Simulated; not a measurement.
**RbHoS2: density, localisation and related maps**

Input

```
crystal:
  lattice:
    - [2.0580884821, 1.1882379392, 7.7640117718]
    - [-2.0580884821, 1.1882379392, 7.7640117718]
    - [0.0, -2.3764758782, 7.7640117718]
  atoms:
    - { symbol: Ho, position: [0.5, 0.5, 0.5], spin: 4.0 }
    - { symbol: Rb, position: [0.0, 0.0, 0.0] }
    - { symbol: S, position: [0.7691, 0.7691, 0.7691] }
    - { symbol: S, position: [0.2309, 0.2309, 0.2309] }
hamiltonian:
  xc: pbe
  pseudopotentials: { kind: paw }
magnetization:
  spin_polarized: true
kpoints:
  mp_grid: { grid: [8, 8, 8] }
scf:
  occupations: { method: fermi_dirac, width: 0.05 }
output:
  forces: true
  stress: true
  eigenvalues: true
  write_density: true
  write_potential: true
  elf: true
  volumetric_format: npy
```

Command:

```sh
dft run input.yaml --threads 2 --pin off --max-ram 5120MiB --backend cpu --events-out ev --progress --plain --runs-dir out
```

Below, planes, directions and counts refer to the conventional cell (a = 4.12 Å, b = 4.12 Å, c = 23.29 Å, α = 90.00°, β = 90.00°, γ = 120.00°).

Space group R-3m; the SCF solution may not be the lowest one; no Hubbard U on the f states and no spin–orbit coupling; the program warned that an open shell was started evenly filled; spin-polarised.

All numbers below come from Kohn-Sham DFT of a periodic cell, PBE, built-in PAW.

In a PAW calculation such maps are meaningful between the atoms, not at the nuclei.

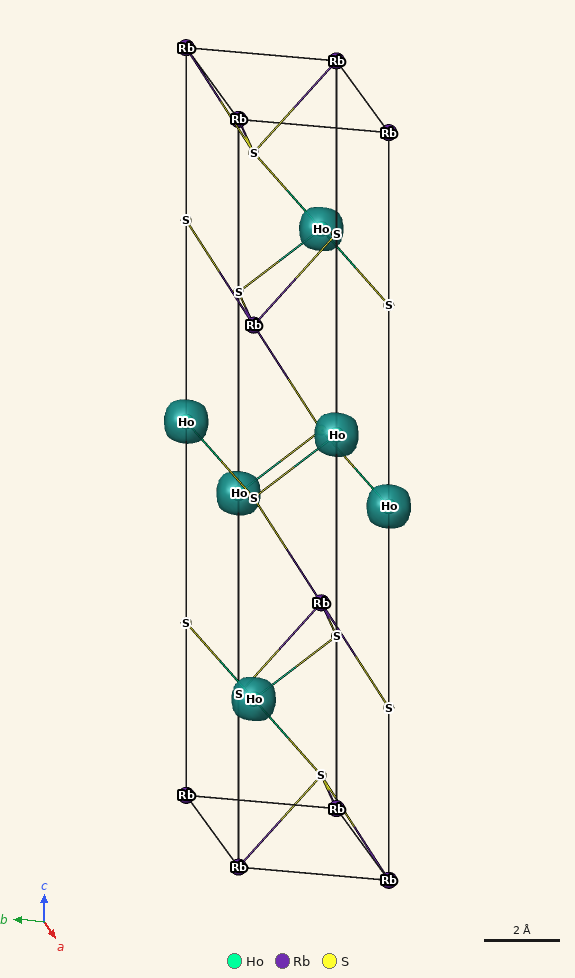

Figure 1. Isosurface of the spin density at +1 e/Å³ (teal), seen at an oblique angle. Sticks mark near contacts.

Question: Describe the spin distribution.

Answer: The spin density sits on Ho: +3.8 μB (×3) in one cell of 12 atoms, with smaller moments on S (up to +0.06 μB): parallel moments, as they must be, since the calculation's own cell holds one magnetic site. The cell of the calculation (4 atoms) carries 4.0 μB of net spin moment.

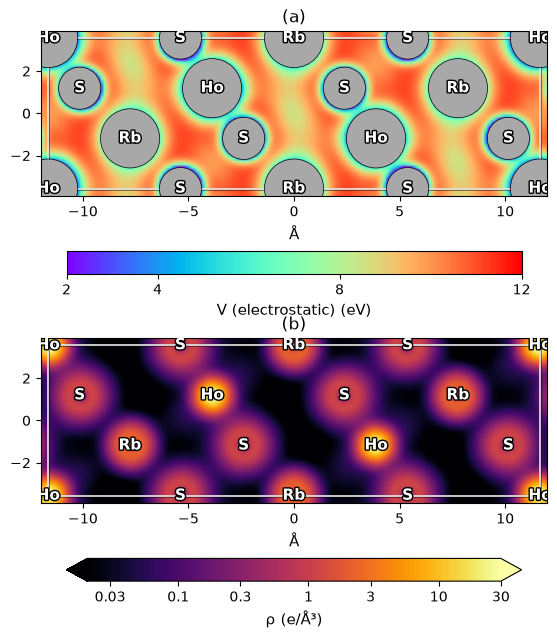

Figure 2. (a) electrostatic potential energy of an electron; (b) valence pseudo-density on the (110) plane of the conventional cell. Grey discs cover the atomic cores in the potential map.

Question: What does the map show?

Answer: The plane passes through Ho, Rb and S nuclei. Ho–S (2.81 Å): ρ at the midpoint is about 0.28 e/Å³. Rb–S (3.37 Å): ρ at the midpoint is about 0.08 e/Å³. Between the atoms the lowest density in this plane is 0.007 e/Å³. Outside the cores the potential energy rises away from the atoms and is highest about 2.4 Å from the nearest atoms; its zero is arbitrary.

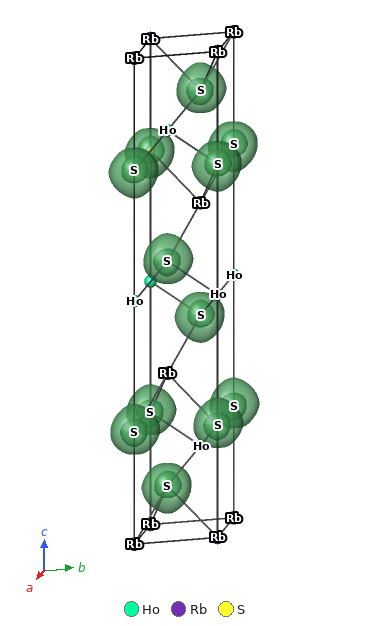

Figure 3. Isosurface of the electron localisation function at 0.8 (green), seen slightly off an axis. Only the valence region is drawn (cores and ρ < 0.01 e/Å³ removed). Sticks mark near contacts.

Question: What do the ELF domains correspond to?

Answer: The ELF exceeds this value in six regions wrapped around S (the valence shell of each), counted in one cell of 12 atoms. Any copies at cell faces, edges or corners count once. Profiles from the grid: Ho–S (2.81 Å): the ELF peaks at about 0.85 in the valence shell of S, 0.8 Å from its nucleus, and is about 0.30 at the midpoint; no shared electron pair shows on this line. Rb–S (3.37 Å): the ELF peaks at about 0.85 in the valence shell of S, 0.9 Å from its nucleus, and drops to about 0.05 between the two atoms: a closed-shell, largely ionic contact.

Cost: the PBE single point behind this (4 atoms in its input) needed 31 s of wall time on 2 threads of Arm Neoverse V2, with a peak memory of 0.56 GiB. The host was shared, so the time is rough. The program was a development build.
